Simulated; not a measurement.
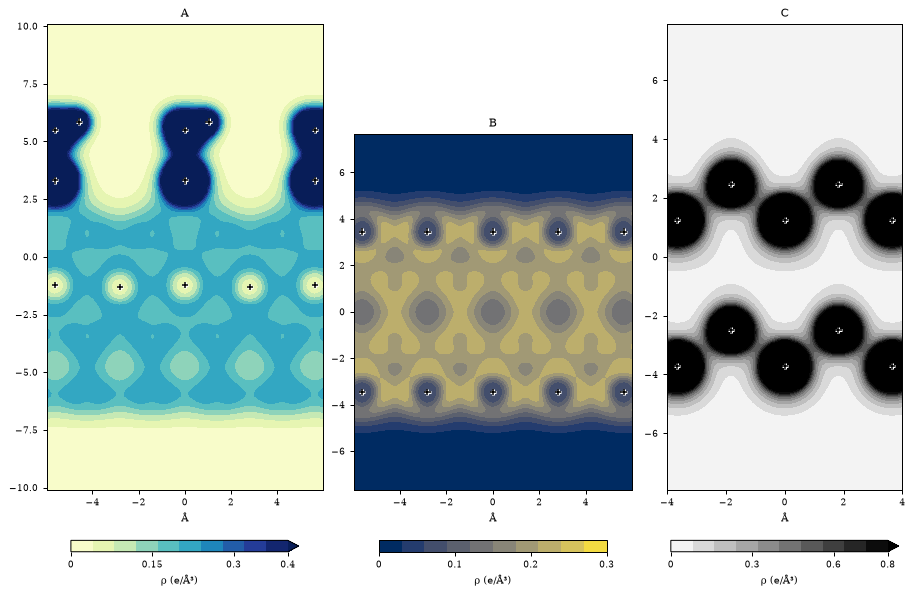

The valence electron density of 3 systems, each on a plane through atoms (crosses mark nuclei in the plane).

These are results of DFT PBE+D3(BJ), scalar-relativistic, plane waves, PAW, not measurements.

System 1: SnO (slab), the (100) plane of the calculation cell, a cut from vacuum to vacuum. 

```cif
data_structure
_symmetry_space_group_name_H-M 'P 1'
_symmetry_Int_Tables_number 1
_cell_length_a 3.6542
_cell_length_b 3.6542
_cell_length_c 32.5548
_cell_angle_alpha 90.000
_cell_angle_beta 90.000
_cell_angle_gamma 90.000
_cell_volume 434.71
loop_
_atom_site_label
_atom_site_type_symbol
_atom_site_fract_x
_atom_site_fract_y
_atom_site_fract_z
_atom_site_occupancy
Sn1 Sn 0.50000 0.50000 0.56904 1
O1 O 0.00000 0.50000 0.60676 1
O2 O 0.50000 0.00000 0.60676 1
Sn2 Sn 0.00000 0.00000 0.64435 1
Sn3 Sn 0.50000 0.50000 0.72190 1
O3 O 0.00000 0.50000 0.75953 1
O4 O 0.50000 0.00000 0.75953 1
Sn4 Sn 0.00000 0.00000 0.79726 1
```

System 2: Al (slab), the (100) plane of the calculation cell, a cut from vacuum to vacuum. 

```
CELL_PARAMETERS angstrom
5.63242 0.00000 0.00000
-2.81621 4.87782 0.00000
0.00000 0.00000 23.89828
ATOMIC_POSITIONS crystal
Al 0.33333 0.16667 0.35567
Al 0.33333 0.66667 0.35567
Al 0.83333 0.16667 0.35567
Al 0.83333 0.66667 0.35567
Al 0.66667 0.33333 0.45189
Al 0.66667 0.83333 0.45189
Al 0.16667 0.33333 0.45189
Al 0.16667 0.83333 0.45189
Al 0.00000 0.50000 0.54755
Al 0.00000 0.00000 0.54755
Al 0.50000 0.50000 0.54755
Al 0.50000 0.00000 0.54755
Al 0.33333 0.66667 0.64503
Al 0.33333 0.16667 0.64503
Al 0.83333 0.66667 0.64503
Al 0.83333 0.16667 0.64503
```

System 3: Al16InH3C (slab), the (010) plane of the calculation cell, a cut from vacuum to vacuum. 

```
Al In C H
1.0
     5.63242    0.00000    0.00000
    -2.81621    4.87782    0.00000
     0.00000    0.00000   28.45798
Al In C H
16 1 1 3
Cartesian
  1.4081 0.8130 8.5001
  0.0000 3.2519 8.5001
  4.2243 0.8130 8.5001
  2.8162 3.2519 8.5001
  2.8162 1.6259 10.7995
  1.4081 4.0648 10.7995
  0.0000 1.6259 10.7995
  -1.4081 4.0648 10.7995
  -1.4083 2.4405 13.0836
  2.8162 4.8772 13.1564
  1.4084 2.4404 13.0836
  2.8163 0.0000 13.0819
  0.0001 3.2534 15.4276
  1.4434 0.8352 15.4177
  2.8165 3.2143 15.4254
  4.1889 0.8347 15.4177
  0.0002 0.0062 17.6986
  -0.0027 0.0571 19.8907
  -0.5253 0.9607 20.2274
  2.3007 4.0443 20.2738
  1.0331 0.0722 20.2513
```

> Which map belongs to which system?

Panel A is system 3, Al16InH3C: the plane holds Al, In, C and H. C–H (1.10 Å): ρ is about 1.9 e/Å³ halfway. Panel B is system 2, Al: the plane holds Al. Al–Al (2.82 Å): the density is about 0.22 e/Å³ at the midpoint. Panel C is system 1, SnO: the plane holds Sn and O. Sn–O (2.20 Å): ρ at the midpoint is about 0.49 e/Å³.

Wall-clock times: PBE+D3(BJ) single point (8 atoms), 4.6 s on 4 threads; PBE+D3(BJ) relaxation (2 runs, 16 to 21 atoms), 33 s to 7.4 min each on 2 threads. They ran on various AMD EPYC and Intel Xeon processors. Launch command of the longest: `dft run input.yaml --threads 2 --pin off --max-ram 5120MiB --backend cpu --events-out ev --progress --plain --runs-dir out`. This isn't a like-for-like benchmark. The hosts were shared with other jobs. The program was a development build.
